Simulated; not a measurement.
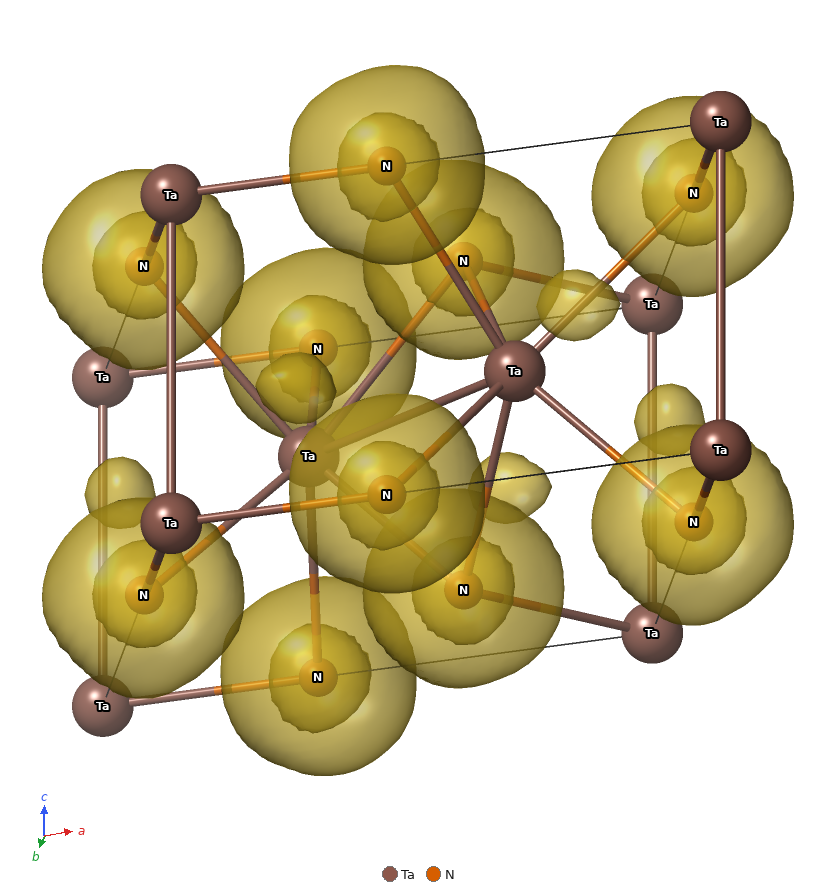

TaN. Isosurface of the ELF at 0.7 (yellow), seen at an oblique angle. Core shells and regions of very low density are left out. Sticks mark near contacts.

Space group P-62m; changed on purpose from its base cell (strain along c alone, the other axes held, atoms relaxed: +3.0 %); computed pressure about −9 GPa in this cell.

These are results of DFT r2SCAN, scalar-relativistic, plane waves, PAW, not measurements.

Question: What do the ELF domains correspond to?

Answer: At this value the surface marks out three regions wrapped around N (the valence shell of each) and three pockets between the atoms, centred on no nucleus (multi-centre or interstitial), counted in one cell of 6 atoms. Regions shared between cells count once.

Values along some short contacts:
Ta–N (2.04 Å): the ELF peaks at about 0.85 in the valence shell of N, 0.6 Å from its nucleus, and is about 0.30 at the midpoint. Ta–Ta (3.00 Å): the ELF is about 0.20 at the midpoint (no shared electron pair shows on this line).

Timing: the r2SCAN relaxation behind this (6 atoms in its input) took 99 s (wall time) on one thread of Intel Xeon Platinum 8488C (Sapphire Rapids), with a peak memory of 0.83 GiB. The host was shared, and the program was a development build.
